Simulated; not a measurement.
The structure in question:

```yaml
crystal:
  lattice:
    - [3.99880, 0.00000, 0.00000]
    - [0.00000, 3.99880, 0.00000]
    - [0.00000, 0.00000, 4.02220]
  atoms:
    - { symbol: Ba, position: [0.00000, 0.00000, 0.00000] }
    - { symbol: Ti, position: [0.50000, 0.50000, 0.50210] }
    - { symbol: O, position: [0.50000, 0.50000, 0.98470] }
    - { symbol: O, position: [0.50000, 0.00000, 0.51300] }
    - { symbol: O, position: [0.00000, 0.50000, 0.51300] }
```

Question: Work out the structure from the coordinates.

Answer: Chemical formula BaTiO3. The structure has P4mm (No. 99) symmetry and a primitive tetragonal lattice. With Z = 1, the cell contains 1 Ba, 1 Ti, 3 O. Ba is coordinated by twelve O in a cuboctahedral arrangement at 2.80 to 2.87 Å. Each Ti is bonded to six O in a distorted octahedral arrangement at 1.94 to 2.08 Å. Each O atom is coordinated by four Ba and two Ti in a distorted octahedral arrangement (2.80 to 2.87 Å to Ba, 1.94 to 2.08 Å to Ti). The bonds build a three-dimensional framework.

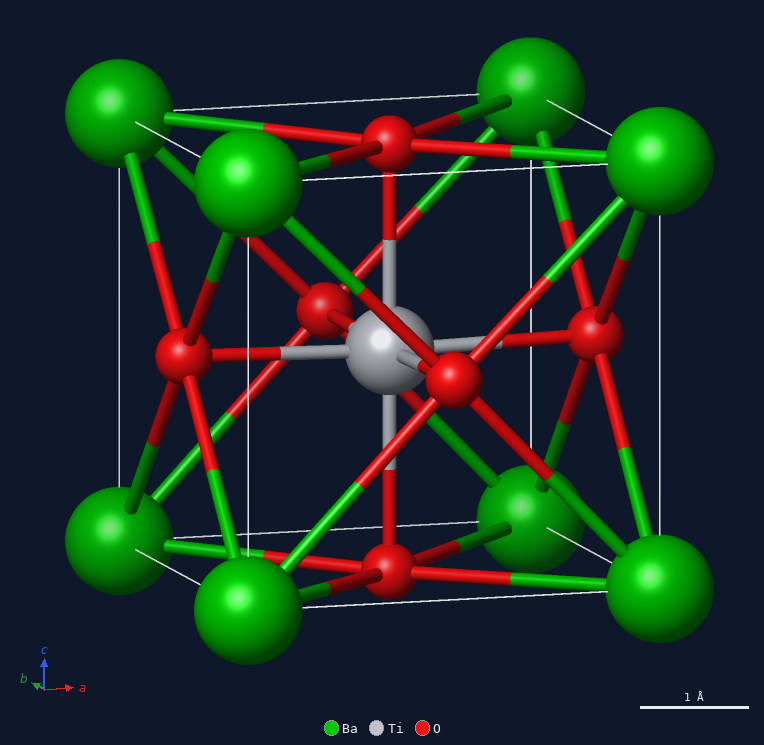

A ball-and-stick rendering, viewed slightly off an axis. The conventional unit cell is outlined; an atom on or near a face, edge or corner is repeated at each equivalent position. Colours: barium green, titanium light grey, oxygen red.

The structure comes from a structure as deposited in the Crystallography Open Database. A calculation with the program used it as input.

At this level of theory the cell isn't at rest (force components up to 0.8 eV/Å), so its distances can differ from those at equilibrium, the more so the softer the solid.

Run time: the run behind this (5 atoms in its input) took 13 s of wall time on 2 threads (processor not recorded). The program was a development build.
